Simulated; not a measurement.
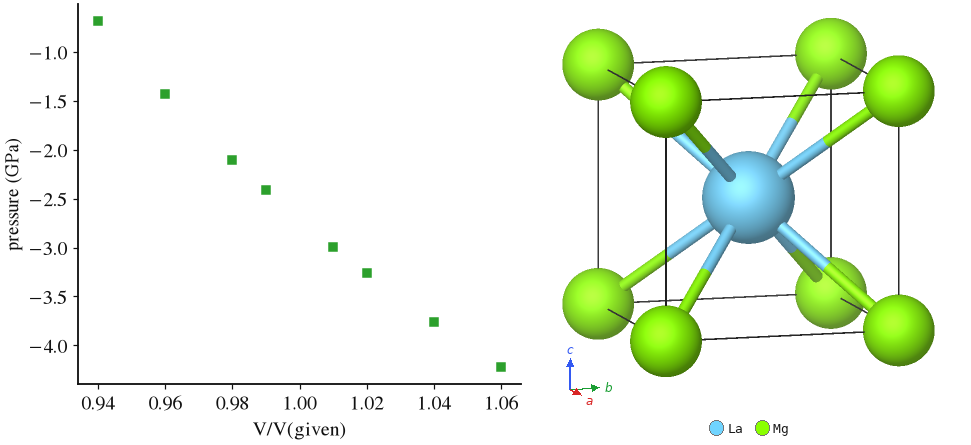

Method: periodic Kohn-Sham DFT of a crystal at fixed atoms, scaled to the stated factor times the given cell; pressure positive in compression. Level: LDA.

- method: all-electron PAW
- relativity: scalar
- k mesh: 10×10×10
- occupations: Fermi–Dirac
- smearing width: 0.08 eV
- nucleus: Gaussian

Cell as given: a = 3.965 Å, b = 3.965 Å, c = 3.965 Å, α = 90.00°, β = 90.00°, γ = 90.00°; 2 atoms.

**Figure.** Pressure against V/V(given) for LaMg, space group Pm-3m (No. 221). The conventional cell is drawn beside the plot.

V(given) is 31.17 Å³/atom.

The pressure falls from −0.688 GPa at V/V(given) 0.94 to −4.217 GPa at 1.06.

Keep in mind: no spin-orbit coupling on heavy atoms; the volumes run don't bracket the minimum of the energy, so any equilibrium value is extrapolated.

Timing: 8 timed runs behind this (inputs of 2 atoms) took 7.9 to 9.4 s of wall time each (median 8.5 s), on one thread of Intel Xeon Platinum 8375C (Ice Lake). The hosts were shared, and the program was a development build.
